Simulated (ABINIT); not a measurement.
**Run report: Ta2N, geometry relaxation (part 3 of 3)**

The same run, continued: Ta2N (P-3m1, 3 atoms in the cell); Kohn-Sham DFT of a periodic cell, PBEsol, JTH PAW PBE v2.0, no spin polarisation (ABINIT 10.8.3); cutoff 707.5 eV, 8×8×5 k-mesh, fermi-dirac of 0.05 eV. The structure derives from a Materials Project entry.

Geometry of the input (Å; fractional positions):
```
3.1129  0.0000  0.0000
-1.5564  2.6958  0.0000
0.0000  0.0000  4.8698
Ta 0.3333  0.6667  0.2547
Ta 0.6667  0.3333  0.7453
N  0.0000  0.0000  0.0000
```

### Output, continued
```
     iter   Etot(hartree)      deltaE(h)  residm     nres2
 ETOT  1  -128.15515793194    -1.282E+02 5.958E+01 1.485E-02
 ETOT  2  -128.15515285188     5.080E-06 5.598E-01 2.103E-03
 ETOT  3  -128.15514951157     3.340E-06 2.875E-03 5.785E-04
 ETOT  4  -128.15514892883     5.827E-07 3.753E-04 9.173E-06
 ETOT  5  -128.15514896653    -3.769E-08 6.375E-05 5.445E-07
 ETOT  6  -128.15514896888    -2.352E-09 4.802E-06 1.150E-07
 ETOT  7  -128.15514896886     2.203E-11 3.843E-07 2.053E-09
 ETOT  8  -128.15514896886     1.137E-13 2.169E-07 1.785E-10

 At SCF step    8       nres2   =  1.78E-10 < tolvrs=  1.00E-09 =>converged.

 Cartesian components of stress tensor (hartree/bohr^3)
  sigma(1 1)= -1.39868851E-06  sigma(3 2)=  0.00000000E+00
  sigma(2 2)= -1.39868556E-06  sigma(3 1)=  0.00000000E+00
  sigma(3 3)=  6.43224626E-08  sigma(2 1)=  0.00000000E+00

--- !ResultsGS
iteration_state: {dtset: 1, itime: 6, icycle: 1, }
comment   : Summary of ground state results
lattice_vectors:
- [  5.8329662,   0.0000000,   0.0000000, ]
- [ -2.9164831,   5.0514969,   0.0000000, ]
- [  0.0000000,   0.0000000,   9.0856457, ]
lattice_lengths: [   5.83297,    5.83297,    9.08565, ]
lattice_angles: [ 90.000,  90.000, 120.000, ] # degrees, (23, 13, 12)
lattice_volume:   2.6771046E+02
convergence: {deltae:  1.137E-13, res2:  1.785E-10, residm:  2.169E-07, diffor: null, }
etotal    :  -1.28155149E+02
entropy   :   0.00000000E+00
fermie    :   1.39630963E-01
cartesian_stress_tensor: # hartree/bohr^3
- [ -1.39868851E-06,   0.00000000E+00,   0.00000000E+00, ]
- [  0.00000000E+00,  -1.39868556E-06,   0.00000000E+00, ]
- [  0.00000000E+00,   0.00000000E+00,   6.43224626E-08, ]
pressure_GPa:   2.6803E-02
xred      :
- [  3.3333E-01,   6.6667E-01,   2.5273E-01, Ta]
- [  6.6667E-01,   3.3333E-01,   7.4727E-01, Ta]
- [  1.3749E-28,  -1.4472E-28,   0.0000E+00,  N]
cartesian_forces: # hartree/bohr
- [ -2.30812691E-29,   1.37701761E-28,  -2.61291375E-04, ]
- [  4.61625381E-29,  -3.55359384E-29,   2.61291375E-04, ]
- [ -2.30812691E-29,  -1.02165823E-28,  -0.00000000E+00, ]
force_length_stats: {min:   1.04740634E-28, max:   2.61291375E-04, mean:   1.74194250E-04, }
...

 Integrated electronic density in atomic spheres:
 ------------------------------------------------
 Atom  Sphere_radius  Integrated_density
    1        2.41973         10.68760234
    2        2.41973         10.68760234
    3        1.20497          2.60367886

---OUTPUT-----------------------------------------------------------------------

 Cartesian coordinates (xcart) [bohr]
 -2.55961292007929E-16  3.36766457778359E+00  2.29625450015986E+00
  2.91648307584908E+00  1.68383228889180E+00  6.78939118135098E+00
  1.22406554663785E-27 -7.31068559702328E-28  0.00000000000000E+00
 Reduced coordinates (xred)
  3.33333333333333E-01  6.66666666666667E-01  2.52734321880140E-01
  6.66666666666667E-01  3.33333333333333E-01  7.47265678119860E-01
  1.37491440209193E-28 -1.44723154145689E-28  0.00000000000000E+00
 Cartesian forces (fcart) [Ha/bohr]; max,rms= 2.61291E-04 1.23174E-04 (free atoms)
 -2.30812690587145E-29  1.37701761347296E-28 -2.61291374882849E-04
  4.61625381174289E-29 -3.55359384122055E-29  2.61291374882849E-04
 -2.30812690587145E-29 -1.02165822935091E-28 -0.00000000000000E+00
 Gradient of E wrt nuclear positions in reduced coordinates (gred)
  1.34632261157719E-28 -7.62916146560410E-28  2.37400085182039E-03
 -2.69264522315439E-28  3.14141942701345E-28 -2.37400085182039E-03
  1.34632261157719E-28  4.48774203859065E-28  0.00000000000000E+00
 Scale of Primitive Cell (acell) [bohr]
  5.83296615169815E+00  5.83296615160292E+00  9.08564568151084E+00
 Real space primitive translations (rprimd) [bohr]
  5.83296615169815E+00  0.00000000000000E+00  0.00000000000000E+00
 -2.91648307584908E+00  5.05149686667539E+00  0.00000000000000E+00
  0.00000000000000E+00  0.00000000000000E+00  9.08564568151084E+00
 Unitary Cell Volume (ucvol) [Bohr^3]=  2.67710460160297E+02
 Angles (23,13,12)= [degrees]
  9.00000000000000E+01  9.00000000000000E+01  1.20000000000540E+02
 Lengths [Bohr]
  5.83296615169815E+00  5.83296615160292E+00  9.08564568151084E+00
 Stress tensor in cartesian coordinates (strten) [Ha/bohr^3]
 -1.39868851414815E-06  0.00000000000000E+00  0.00000000000000E+00
  0.00000000000000E+00 -1.39868555920630E-06  0.00000000000000E+00
  0.00000000000000E+00  0.00000000000000E+00  6.43224626201144E-08
 Total energy (etotal) [Ha]= -1.28155148968857E+02

 Difference of energy with previous step (new-old):
           Absolute (Ha)=-7.10794E-06
           Relative     =-5.54635E-08

--- Iteration: ( 7/60) Internal Cycle: (1/1)
--------------------------------------------------------------------------------

---SELF-CONSISTENT-FIELD CONVERGENCE--------------------------------------------

--- !BeginCycle
iteration_state: {dtset: 1, itime: 7, icycle: 1, }
solver: {iscf: 17, nstep: 100, nline: 4, wfoptalg: 10, }
tolerances: {tolvrs: 1.00E-09, }
...

     iter   Etot(hartree)      deltaE(h)  residm     nres2
 ETOT  1  -128.15514154963    -1.282E+02 7.756E-02 8.308E-04
 ETOT  2  -128.15515109311    -9.543E-06 1.551E-04 3.466E-04
 ETOT  3  -128.15514956664     1.526E-06 6.949E-05 6.386E-05
 ETOT  4  -128.15514958615    -1.952E-08 6.148E-05 3.207E-06
 ETOT  5  -128.15514962007    -3.392E-08 3.073E-05 2.542E-06
 ETOT  6  -128.15514961508     4.995E-09 1.342E-05 2.630E-07
 ETOT  7  -128.15514961543    -3.544E-10 8.264E-06 2.513E-08
 ETOT  8  -128.15514961571    -2.780E-10 1.290E-06 1.792E-08
 ETOT  9  -128.15514961572    -1.435E-11 5.228E-08 1.068E-08
 ETOT 10  -128.15514961570     1.913E-11 1.650E-07 1.651E-09
 ETOT 11  -128.15514961571    -2.359E-12 4.262E-08 5.075E-11

 At SCF step   11       nres2   =  5.08E-11 < tolvrs=  1.00E-09 =>converged.

 Cartesian components of stress tensor (hartree/bohr^3)
  sigma(1 1)= -1.30962441E-07  sigma(3 2)=  0.00000000E+00
  sigma(2 2)= -1.30959487E-07  sigma(3 1)=  0.00000000E+00
  sigma(3 3)= -4.35234699E-07  sigma(2 1)=  0.00000000E+00

--- !ResultsGS
iteration_state: {dtset: 1, itime: 7, icycle: 1, }
comment   : Summary of ground state results
lattice_vectors:
- [  5.8342906,   0.0000000,   0.0000000, ]
- [ -2.9171453,   5.0526439,   0.0000000, ]
- [  0.0000000,   0.0000000,   9.0833383, ]
lattice_lengths: [   5.83429,    5.83429,    9.08334, ]
lattice_angles: [ 90.000,  90.000, 120.000, ] # degrees, (23, 13, 12)
lattice_volume:   2.6776403E+02
convergence: {deltae: -2.359E-12, res2:  5.075E-11, residm:  4.262E-08, diffor: null, }
etotal    :  -1.28155150E+02
entropy   :   0.00000000E+00
fermie    :   1.39623593E-01
cartesian_stress_tensor: # hartree/bohr^3
- [ -1.30962441E-07,   0.00000000E+00,   0.00000000E+00, ]
- [  0.00000000E+00,  -1.30959487E-07,   0.00000000E+00, ]
- [  0.00000000E+00,   0.00000000E+00,  -4.35234699E-07, ]
pressure_GPa:   6.8370E-03
xred      :
- [  3.3333E-01,   6.6667E-01,   2.5258E-01, Ta]
- [  6.6667E-01,   3.3333E-01,   7.4742E-01, Ta]
- [  5.4261E-29,  -4.0366E-28,   0.0000E+00,  N]
cartesian_forces: # hartree/bohr
- [  1.53840195E-28,   6.21737746E-28,  -2.25061814E-05, ]
- [ -1.23072156E-28,  -3.90806583E-28,   2.25061814E-05, ]
- [ -3.07680390E-29,  -2.30931163E-28,  -0.00000000E+00, ]
force_length_stats: {min:   2.32971831E-28, max:   2.25061814E-05, mean:   1.50041210E-05, }
...

 Integrated electronic density in atomic spheres:
 ------------------------------------------------
 Atom  Sphere_radius  Integrated_density
    1        2.41973         10.68907390
    2        2.41973         10.68907390
    3        1.20497          2.60406463

---OUTPUT-----------------------------------------------------------------------

 Cartesian coordinates (xcart) [bohr]
 -1.07956063081605E-16  3.36842926314760E+00  2.29430951439162E+00
  2.91714531280022E+00  1.68421463157380E+00  6.78902876497973E+00
  1.49412068734476E-27 -2.03956897349461E-27  0.00000000000000E+00
 Reduced coordinates (xred)
  3.33333333333333E-01  6.66666666666667E-01  2.52584396157753E-01
  6.66666666666667E-01  3.33333333333333E-01  7.47415603842247E-01
  5.42610938941056E-29 -4.03663708741753E-28  0.00000000000000E+00
 Cartesian forces (fcart) [Ha/bohr]; max,rms= 2.25062E-05 1.06095E-05 (free atoms)
  1.53840195032409E-28  6.21737746112557E-28 -2.25061814256521E-05
 -1.23072156025927E-28 -3.90806583270750E-28  2.25061814256521E-05
 -3.07680390064819E-29 -2.30931162841807E-28 -0.00000000000000E+00
 Gradient of E wrt nuclear positions in reduced coordinates (gred)
 -8.97548407718129E-28 -2.69264522315439E-27  2.04431259266102E-04
  7.18038726174503E-28  1.61558713389263E-27 -2.04431259266102E-04
  1.79509681543626E-28  1.07705808926175E-27  0.00000000000000E+00
 Scale of Primitive Cell (acell) [bohr]
  5.83429062560044E+00  5.83429062550518E+00  9.08333827937135E+00
 Real space primitive translations (rprimd) [bohr]
  5.83429062560044E+00  0.00000000000000E+00  0.00000000000000E+00
 -2.91714531280022E+00  5.05264389472139E+00  0.00000000000000E+00
  0.00000000000000E+00  0.00000000000000E+00  9.08333827937135E+00
 Unitary Cell Volume (ucvol) [Bohr^3]=  2.67764031396597E+02
 Angles (23,13,12)= [degrees]
  9.00000000000000E+01  9.00000000000000E+01  1.20000000000540E+02
 Lengths [Bohr]
  5.83429062560044E+00  5.83429062550518E+00  9.08333827937135E+00
 Stress tensor in cartesian coordinates (strten) [Ha/bohr^3]
 -1.30962440822446E-07  0.00000000000000E+00  0.00000000000000E+00
  0.00000000000000E+00 -1.30959487018578E-07  0.00000000000000E+00
  0.00000000000000E+00  0.00000000000000E+00 -4.35234699489029E-07
 Total energy (etotal) [Ha]= -1.28155149615706E+02

 Difference of energy with previous step (new-old):
           Absolute (Ha)=-6.46848E-07
           Relative     =-5.04738E-09

 At Broyd/MD step   7, gradients are converged :
  max grad (force/stress) = 4.3523E-05 < tolmxf= 1.0000E-04 ha/bohr (free atoms)

================================================================================

 ----iterations are completed or convergence reached----

 Mean square residual over all n,k,spin=   20.208E-11; max=  42.624E-09
 reduced coordinates (array xred) for    3 atoms
       0.333333333333      0.666666666667      0.252584396158
       0.666666666667      0.333333333333      0.747415603842
       0.000000000000     -0.000000000000      0.000000000000
 rms dE/dt=  9.6370E-05; max dE/dt=  2.0443E-04; dE/dt below (all hartree)
    1      -0.000000000000     -0.000000000000      0.000204431259
    2       0.000000000000      0.000000000000     -0.000204431259
    3       0.000000000000      0.000000000000      0.000000000000

 cartesian coordinates (angstrom) at end:
    1     -0.00000000000000     1.78249600138723     1.21409630895031
    2      1.54368681937912     0.89124800069361     3.59259930415495
    3      0.00000000000000    -0.00000000000000     0.00000000000000

 cartesian forces (hartree/bohr) at end:
    1      0.00000000000000     0.00000000000000    -0.00002250618143
    2     -0.00000000000000    -0.00000000000000     0.00002250618143
    3     -0.00000000000000    -0.00000000000000    -0.00000000000000
 frms,max,avg= 1.0609516E-05 2.2506181E-05   0.000E+00  0.000E+00  0.000E+00 h/b

 cartesian forces (eV/Angstrom) at end:
    1      0.00000000000000     0.00000000000000    -0.00115731438069
    2     -0.00000000000000    -0.00000000000000     0.00115731438069
    3     -0.00000000000000    -0.00000000000000    -0.00000000000000
 frms,max,avg= 5.4556323E-04 1.1573144E-03   0.000E+00  0.000E+00  0.000E+00 e/A
 length scales=  5.834290625600  5.834290625505  9.083338279371 bohr
              =  3.087373638758  3.087373638708  4.806695613105 angstroms
 Fermi (or HOMO) energy (hartree) =   0.13962   Average Vxc (hartree)=  -0.48076
 Eigenvalues (hartree) for nkpt=  40  k points:
 kpt#   1, nband= 20, wtk=  0.00313, kpt=  0.0000  0.0000  0.0000 (reduced coord)
  -2.37925   -2.37597   -1.16977   -1.14039   -1.14039   -1.13523   -1.13523   -1.13008
  -0.50461   -0.17716   -0.09153   -0.09153   -0.03978    0.11609    0.12999    0.12999
   0.14856    0.14856    0.15389    0.18692
      occupation numbers for kpt#   1
   2.00000    2.00000    2.00000    2.00000    2.00000    2.00000    2.00000    2.00000
   2.00000    2.00000    2.00000    2.00000    2.00000    1.99999    1.98947    1.98947
   0.01533    0.01533    0.00085    0.00000
 prteigrs : prtvol=0 or 1, do not print more k-points.

 Fermi (or HOMO) energy (eV) =   3.79935   Average Vxc (eV)= -13.08201
 Eigenvalues (   eV  ) for nkpt=  40  k points:
 kpt#   1, nband= 20, wtk=  0.00313, kpt=  0.0000  0.0000  0.0000 (reduced coord)
 -64.74273  -64.65344  -31.83101  -31.03155  -31.03155  -30.89113  -30.89113  -30.75106
 -13.73100   -4.82090   -2.49052   -2.49052   -1.08246    3.15897    3.53730    3.53730
   4.04253    4.04253    4.18743    5.08634
 prteigrs : prtvol=0 or 1, do not print more k-points.

--- !EnergyTerms
iteration_state     : {dtset: 1, itime: 7, icycle: 1, }
comment             : Components of total free energy in Hartree
kinetic             :  1.79545217028349E+01
hartree             :  1.72135312919123E+01
xc                  : -1.89360853132560E+01
Ewald energy        : -1.09380279018864E+02
psp_core            :  1.81662126514117E+01
local_psp           : -2.16873639474497E+01
PAW spherical_terms : -3.14854012817051E+01
internal            : -1.28154863915116E+02
'-kT*entropy'       : -2.86244538613545E-04
total_energy        : -1.28155150159655E+02
total_energy_eV     : -3.48727929040605E+03
...

--- !EnergyTermsDC
iteration_state     : {dtset: 1, itime: 7, icycle: 1, }
comment             : '"Double-counting" decomposition of free energy'
band_energy         : -2.46335701578736E+01
Ewald energy        : -1.09380279018864E+02
psp_core            :  1.81662126514117E+01
xc_dc               : -2.48086701231721E+01
PAW spherical_terms :  1.25014432773312E+01
internal            : -1.28154863371167E+02
'-kT*entropy'       : -2.86244538613545E-04
total_energy_dc     : -1.28155149615706E+02
total_energy_dc_eV  : -3.48727927560445E+03
...

--- !EnergyTermsWithPAWCore
iteration_state     : {dtset: 1, itime: 7, icycle: 1, }
comment             : 'Components of total free energy, including PAW core contributions'
Total energy        : -3.12553301939730E+04
Total energy DC     : -3.12553301934290E+04
Total energy (eV)   : -8.50500862153871E+05
Total energy DC (eV): -8.50500862139070E+05
...

 rms coord change=  1.0025E-03   atom, delta coord (reduced):
     1        0.000000000000      0.000000000000     -0.002126603842
     2        0.000000000000      0.000000000000      0.002126603842
     3        0.000000000000     -0.000000000000      0.000000000000

 Cartesian components of stress tensor (hartree/bohr^3)
  sigma(1 1)= -1.30962441E-07  sigma(3 2)=  0.00000000E+00
  sigma(2 2)= -1.30959487E-07  sigma(3 1)=  0.00000000E+00
  sigma(3 3)= -4.35234699E-07  sigma(2 1)=  0.00000000E+00

-Cartesian components of stress tensor (GPa)         [Pressure=  6.8370E-03 GPa]
- sigma(1 1)= -3.85304803E-03  sigma(3 2)=  0.00000000E+00
- sigma(2 2)= -3.85296113E-03  sigma(3 1)=  0.00000000E+00
- sigma(3 3)= -1.28050470E-02  sigma(2 1)=  0.00000000E+00

== END DATASET(S) ==============================================================
================================================================================

 -outvars: echo values of variables after computation  --------
            acell      5.8342906256E+00  5.8342906255E+00  9.0833382794E+00 Bohr
           etotal     -1.2815514962E+02
            fcart      1.5384019503E-28  6.2173774611E-28 -2.2506181426E-05
                      -1.2307215603E-28 -3.9080658327E-28  2.2506181426E-05
                      -3.0768039006E-29 -2.3093116284E-28 -0.0000000000E+00
            rprim      1.0000000000E+00  0.0000000000E+00  0.0000000000E+00
                      -5.0000000001E-01  8.6602540378E-01  0.0000000000E+00
                       0.0000000000E+00  0.0000000000E+00  1.0000000000E+00
           strten     -1.3096244082E-07 -1.3095948702E-07 -4.3523469949E-07
                       0.0000000000E+00  0.0000000000E+00  0.0000000000E+00
           xangst     -5.7127888323E-17  1.7824960014E+00  1.2140963090E+00
                       1.5436868194E+00  8.9124800069E-01  3.5925993042E+00
                       7.9065461755E-28 -1.0792934201E-27  0.0000000000E+00
             xred      3.3333333333E-01  6.6666666667E-01  2.5258439616E-01
                       6.6666666667E-01  3.3333333333E-01  7.4741560384E-01
                       5.4261093894E-29 -4.0366370874E-28  0.0000000000E+00
 Calculation completed.
```

### Trajectory as extended XYZ (Å, eV, eV/Å), 7 frames, from step=0 to step=6
```
3
Lattice="3.1129 0.0000 0.0000 -1.5564 2.6958 0.0000 0.0000 0.0000 4.8698" Properties=species:S:1:pos:R:3:forces:R:3 step=0 energy=-3487.24149
Ta    0.0000    1.7972    1.2404    0.0000   0.0000  -0.3730
Ta    1.5564    0.8986    3.6294    0.0000   0.0000   0.3730
N     0.0000    0.0000    0.0000    0.0000   0.0000   0.0000
3
Lattice="3.0850 0.0000 0.0000 -1.5425 2.6717 0.0000 0.0000 0.0000 4.8252" Properties=species:S:1:pos:R:3:forces:R:3 step=1 energy=-3487.27793
Ta    0.0000    1.7811    1.2252    0.0000   0.0000  -0.1322
Ta    1.5425    0.8906    3.6000    0.0000   0.0000   0.1322
N     0.0000    0.0000    0.0000    0.0000   0.0000   0.0000
3
Lattice="3.0836 0.0000 0.0000 -1.5418 2.6705 0.0000 0.0000 0.0000 4.8208" Properties=species:S:1:pos:R:3:forces:R:3 step=2 energy=-3487.27865
Ta    0.0000    1.7803    1.2152    0.0000   0.0000   0.0843
Ta    1.5418    0.8902    3.6056    0.0000   0.0000  -0.0843
N     0.0000    0.0000    0.0000    0.0000   0.0000   0.0000
3
Lattice="3.0832 0.0000 0.0000 -1.5416 2.6701 0.0000 0.0000 0.0000 4.8187" Properties=species:S:1:pos:R:3:forces:R:3 step=3 energy=-3487.27900
Ta    0.0000    1.7801    1.2182    0.0000   0.0000   0.0034
Ta    1.5416    0.8900    3.6004    0.0000   0.0000  -0.0034
N     0.0000    0.0000    0.0000    0.0000   0.0000   0.0000
3
Lattice="3.0836 0.0000 0.0000 -1.5418 2.6704 0.0000 0.0000 0.0000 4.8170" Properties=species:S:1:pos:R:3:forces:R:3 step=4 energy=-3487.27907
Ta    0.0000    1.7803    1.2180    0.0000   0.0000  -0.0037
Ta    1.5418    0.8901    3.5990    0.0000   0.0000   0.0037
N     0.0000    0.0000    0.0000    0.0000   0.0000   0.0000
3
Lattice="3.0867 0.0000 0.0000 -1.5433 2.6731 0.0000 0.0000 0.0000 4.8079" Properties=species:S:1:pos:R:3:forces:R:3 step=5 energy=-3487.27926
Ta    0.0000    1.7821    1.2151    0.0000   0.0000  -0.0134
Ta    1.5433    0.8910    3.5928    0.0000   0.0000   0.0134
N     0.0000    0.0000    0.0000    0.0000   0.0000   0.0000
3
Lattice="3.0874 0.0000 0.0000 -1.5437 2.6737 0.0000 0.0000 0.0000 4.8067" Properties=species:S:1:pos:R:3:forces:R:3 step=6 energy=-3487.27928
Ta    0.0000    1.7825    1.2141    0.0000   0.0000  -0.0012
Ta    1.5437    0.8912    3.5926    0.0000   0.0000   0.0012
N     0.0000    0.0000    0.0000    0.0000   0.0000   0.0000
```

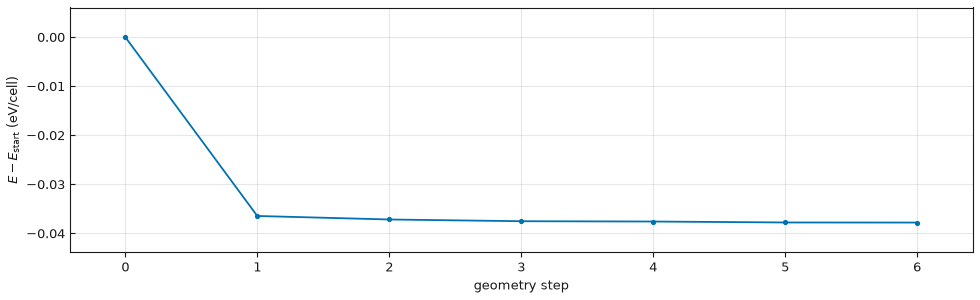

Figure 1. Progress of the relaxation, step by step (steps are counted from 0).

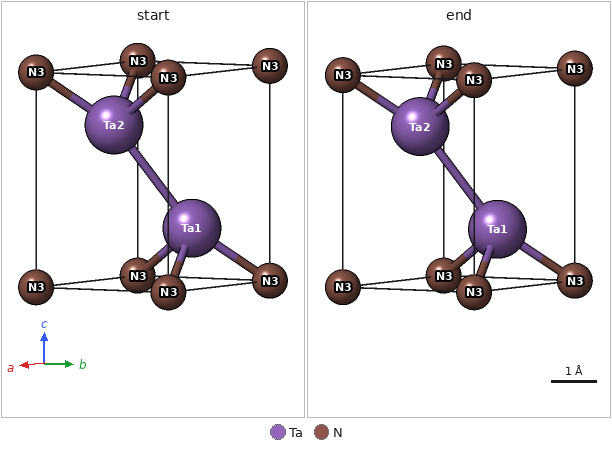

Figure 2. Before (left) and after (right) the relaxation, at one scale (ball-and-stick view of the cell of the calculation, seen at an oblique angle). Over 6 geometry steps the energy falls by 37.8 meV per cell of the calculation. The largest force component goes from 0.37 to 0.0012 eV/Å. The largest moves relative to the cell, 0.010 Å, are those of Ta1 and Ta2. N stays in place. Cell: a = b 3.113 → 3.087 Å (−0.8 %), c 4.870 → 4.807 Å (−1.3 %). Volume −2.9 %. Among the contacts that change: Ta1–Ta2 3.063 → 3.012 Å, Ta1–N3 2.184 → 2.157 Å, Ta1–Ta1 3.113 → 3.087 Å. The space group stays P-3m1 (No. 164). (Atoms are counted from 1 in the order of the input.)

Launch command: `abinit run.abi > log 2>&1`.
